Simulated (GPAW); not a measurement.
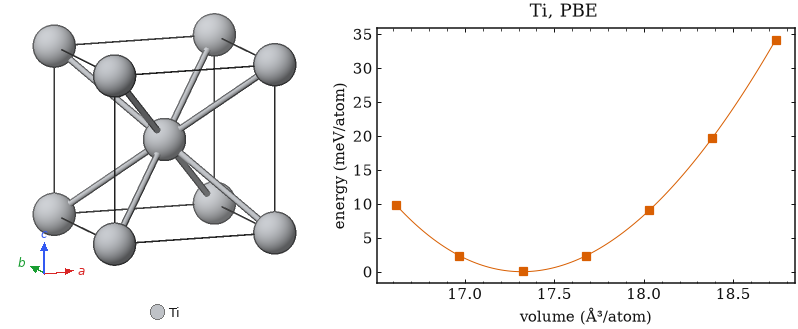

Plotted: energy against volume for Ti, space group Im-3m (No. 229). The conventional cell is drawn beside the plot.

Starting cell:
```
CELL_PARAMETERS angstrom
-1.64100 1.64100 1.64100
1.64100 -1.64100 1.64100
1.64100 1.64100 -1.64100
ATOMIC_POSITIONS crystal
Ti 0.00000 0.00000 0.00000
```

Calculation (GPAW 26.7.0): PAW DFT in plane waves, on a grid or in atomic orbitals, no spin polarisation; energies at scaled volumes of the given cell, shape and fractions fixed, counted from the fit's minimum, third-order Birch-Murnaghan fit. Level: PBE.

```csv
setting,value
k mesh,11×11×11
occupations,Fermi–Dirac
smearing width,0.05 eV
potentials,GPAW PAW data sets (gpaw data 1.2.1)
wave cutoff,600 eV
program settings,basis pw
```

This calculation gives: equilibrium volume 17.32 Å³/atom and bulk modulus 104 GPa.

Now the level changes from PBE to LDA, Hubbard U: Ti d 7 eV. Predict the effect.

The equilibrium volume rises from 17.32 to 18.12 Å³/atom (+4.6 %) and the bulk modulus rises from 104 to 128 GPa (+23 %).

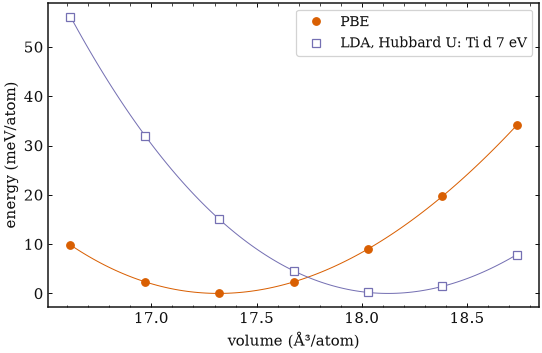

The two results together.

V0 and the bulk modulus come from third-order Birch–Murnaghan fits.

Wall times: PBE equation of state, 51 s; LDA+U equation of state, 65 s. They ran on one thread of Arm Neoverse V2. The times give a sense of scale, and aren't a controlled comparison. The hosts were shared with other jobs.
